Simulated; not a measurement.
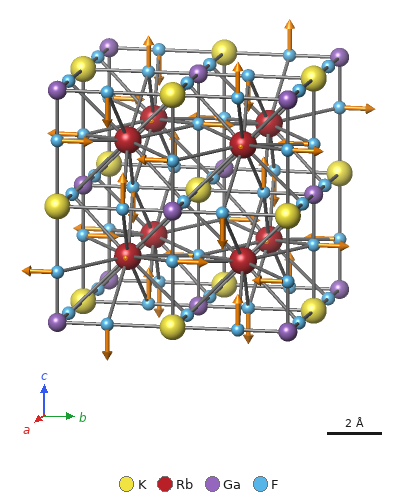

One vibrational mode of a crystal of KRb₂GaF₆ at the zone centre. The orange arrows give the relative displacements of the atoms. Style: ball-and-stick. Shown: the conventional cell (4 times the calculation's cell), slightly off an axis. Lengths and directions refer to the drawn axes.

These are results of DFT PBEsol, scalar-relativistic, plane waves, PAW, not measurements.

The input:
```yaml
crystal:
  lattice:
    - [0.0, 4.3963333418, 4.3963333418]
    - [4.3963333418, 0.0, 4.3963333418]
    - [4.3963333418, 4.3963333418, 0.0]
  atoms:
    - { symbol: K, position: [0.5, 0.5, 0.5] }
    - { symbol: Rb, position: [0.75, 0.75, 0.75] }
    - { symbol: Rb, position: [0.25, 0.25, 0.25] }
    - { symbol: Ga, position: [0.0, 0.0, 0.0] }
    - { symbol: F, position: [0.7834078529, 0.2165921471, 0.7834078529] }
    - { symbol: F, position: [0.2165921471, 0.2165921471, 0.7834078529] }
    - { symbol: F, position: [0.7834078529, 0.7834078529, 0.2165921471] }
    - { symbol: F, position: [0.7834078529, 0.2165921471, 0.2165921471] }
    - { symbol: F, position: [0.2165921471, 0.7834078529, 0.2165921471] }
    - { symbol: F, position: [0.2165921471, 0.7834078529, 0.7834078529] }
basis:
  ecutwfc: 420
kpoints:
  mp_grid: { grid: [6, 6, 6] }
hamiltonian:
  xc: pbesol
scf:
  occupations: { method: gaussian, width: 0.05 }
output:
  eigenvalues: true
phonons:
  method: fd
  supercell: [1, 1, 1]
  amplitude: 0.02
  eigenvectors: true
  dielectric: false
```

Launched with:
```bash
dft run input.yaml --threads 2 --pin off --max-ram 5120MiB --backend cpu --events-out ev --progress --plain --runs-dir out
```

Frequencies are those without the non-analytic (LO–TO) term.

Q: Describe the mode and give its frequency.

A: This is the T₂g mode (triply degenerate; one member of the set is drawn) at 246 cm⁻¹, optical level 6 of 10, counted from below (1 lower level is imaginary, so the structure is unstable), Raman-active by symmetry. The K and Ga atoms stay at rest; atoms of one kind move against one another, with no net shift of any sublattice; the kinetic energy is shared as F 99 %, Rb 1 %.

Cost: the PBEsol phonon run behind this needed 39 s (wall time) on 2 threads of Intel Xeon 6975P-C (Granite Rapids), with a peak memory of 0.83 GiB. The host was shared, so the time is rough. The program was a development build.
